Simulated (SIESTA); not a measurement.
## A series of single points on Ge

System: Ge (Fd-3m, 2 atoms in the cell).
Method: Kohn-Sham DFT of a periodic cell, LDA, PseudoDojo 0.4 standard, converted to PSML, no spin polarisation (SIESTA 5.4.2).

The 7 runs differ only in the geometry, by an even scaling of the cell at fixed fractional positions. The structure derives from an entry of the Crystallography Open Database.

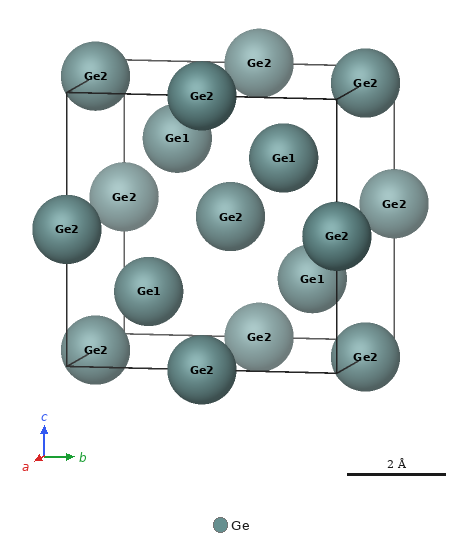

Figure 1. The structure of run 4 (spheres-only view of the cell 4 times as large as that of the calculation, set on its symmetry axes, seen slightly off an axis; atoms are numbered from 1 in the order of the input). An atom can appear more than once, as a periodic image.

## Input of run 4
```
SystemName                      Germanium
SystemLabel                     Ge
NumberOfSpecies                 1
NumberOfAtoms                   2
%block ChemicalSpeciesLabel
  1  32 Ge
%endblock ChemicalSpeciesLabel

LatticeConstant                 1.0 Ang
%block LatticeVectors
     0.0000000000     2.8289100000     2.8289100000
     2.8289100000     0.0000000000     2.8289100000
     2.8289100000     2.8289100000     0.0000000000
%endblock LatticeVectors
AtomicCoordinatesFormat         Fractional
%block AtomicCoordinatesAndAtomicSpecies
     0.7500000000     0.7500000000     0.7500000000  1  Ge
     0.5000000000     0.5000000000     0.5000000000  1  Ge
%endblock AtomicCoordinatesAndAtomicSpecies

%block kgrid.MonkhorstPack
    8   0   0  0.0
    0   8   0  0.0
    0   0   8  0.0
%endblock kgrid.MonkhorstPack
XC.Functional                   LDA
XC.Authors                      PW92
PAO.BasisSize                   DZP
PAO.EnergyShift                 0.003 Ry
Mesh.Cutoff                     800 Ry
OccupationFunction              FD
ElectronicTemperature           0.05 eV
MaxSCFIterations                120
SCF.MustConverge                false
SCF.Mixer.Method                Pulay
SCF.Mixer.Weight                0.25
SCF.Mixer.History               8
SCF.DM.Tolerance                5.0e-05
SCF.H.Tolerance                 1.0e-03 eV
WriteForces                     true
Charge.Mulliken                 end
BandLinesScale                  ReciprocalLatticeVectors
%block BandLines
    1    0.000000   0.000000   0.000000  \Gamma
   12    0.500000   0.000000   0.500000  X
    6    0.500000   0.250000   0.750000  W
    4    0.375000   0.375000   0.750000  K
   13    0.000000   0.000000   0.000000  \Gamma
   11    0.500000   0.500000   0.500000  L
    8    0.625000   0.250000   0.625000  U
    4    0.500000   0.250000   0.750000  W
    9    0.500000   0.500000   0.500000  L
    8    0.375000   0.375000   0.750000  K
    1    0.625000   0.250000   0.625000  U
    4    0.500000   0.000000   0.500000  X
%endblock BandLines
%block PAO.Basis
  Ge 4
  n=4 0 2
    5.960 0.000
  n=4 1 2
    8.098 0.000
  n=3 2 2
    3.189 0.000
  n=4 2 1
    8.098
%endblock PAO.Basis
```

Command:
```bash
siesta Ge.fdf > Ge.out 2>&1
```

Lattice vectors (Å) and fractional positions of run 4:
```
   0.000000    2.828910    2.828910
   2.828910    0.000000    2.828910
   2.828910    2.828910    0.000000
Ge  0.750000  0.750000  0.750000
Ge  0.500000  0.500000  0.500000
```

Run 2 has the same physical settings and fractional positions; its lattice vectors (Å) are:
```
   0.000000    2.790677    2.790677
   2.790677    0.000000    2.790677
   2.790677    2.790677    0.000000
```

## Results, with one run withheld

```tsv
run	volume per atom (Å³)	free energy per atom, from the lowest run given (meV)	pressure (GPa)	gap on the mesh (eV)
1	21.281	16.42	4.57	0.26
2	21.733	?	?	?
3	22.186	0.94	1.09	0.05
4	22.639	0.00	−0.36	0.00
5	23.092	2.97	−1.71	0.00
6	23.545	9.53	−2.95	0.00
7	23.997	19.31	−3.98	0.00
```

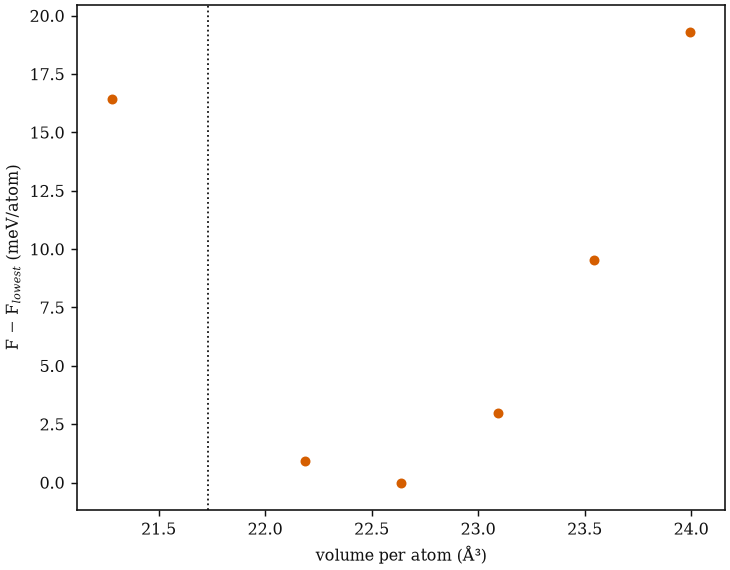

Figure 2. Free energy per atom of the runs given; the dotted line marks run 2.

Estimate the energy of run 2 from the others.

A cubic polynomial in V^(−2/3) (the Birch–Murnaghan form), fitted to the 6 runs given, misses them by at most 0.01 meV per atom. With x = V^(−2/3) − 0.12451 Å⁻², it reads F = 0.41867 − 1288.2 x + 7.1683e+05 x² − 19946 x³ (meV per atom). At run 2 it gives 6.28 meV per atom, and the run itself gives 6.21. The slope of the fit gives a pressure −dF/dV of 2.71 GPa there, and the run prints 2.72 GPa. The fit has its minimum at 22.517 Å³ per atom, where V d²F/dV² gives 71.3 GPa: the bulk modulus at this level, since symmetry fixes the shape and the positions. The gap on the mesh lies between 0.00 eV (run 4) and 0.26 eV (run 1); run 2 has 0.19 eV. These are gaps of this functional on this mesh, which can miss the band edges; they aren't the measured gap.

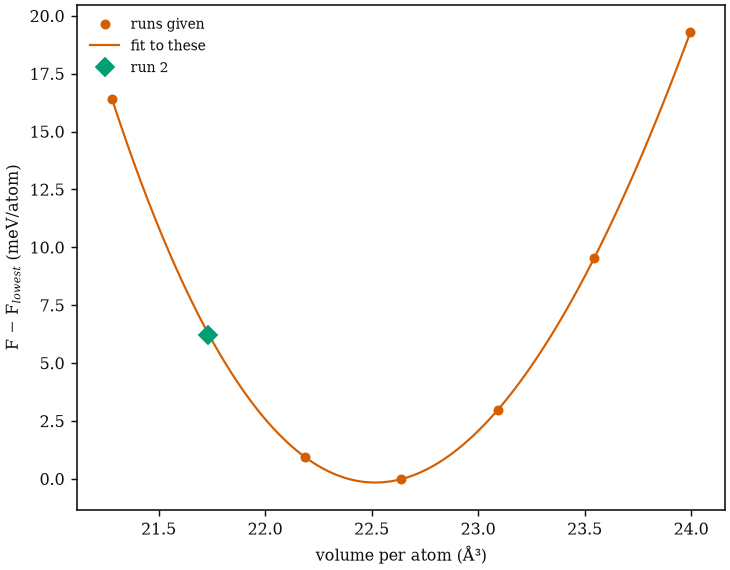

Figure 3. The fit and the withheld run.

## Some lines of the output (run 2)
```
[...]
outcell: Cell volume (Ang**3)        :     43.4669
stepf: Fermi-Dirac step function
siesta: Etot    =     -4855.527871
siesta: FreeEng =     -4855.528185
        iscf     Eharris(eV)        E_KS(eV)     FreeEng(eV)     dDmax    Ef(eV) dHmax(eV)
siesta: E_KS(eV) =            -4855.5620
siesta: E_KS - E_eggbox =     -4855.5620
siesta: Etot    =     -4855.561963
siesta: FreeEng =     -4855.562581
siesta:         Fermi =      -4.704534
siesta: Cell volume =         43.466895 Ang**3
    Orbital volume contribution        =           2.384401 eV
```

Notes: Points of doubt noted for this run: mulliken charges mean little with such far-reaching orbitals. With a small basis of atomic orbitals these values can differ much from converged plane-wave results.

Wall-clock times with 2 atoms in the input: LDA single point (6 runs), 47 to 76 s each; LDA band structure, 65 s. They ran on one thread of Intel Xeon 6975P-C (Granite Rapids). This isn't a like-for-like benchmark. The hosts were shared with other jobs.
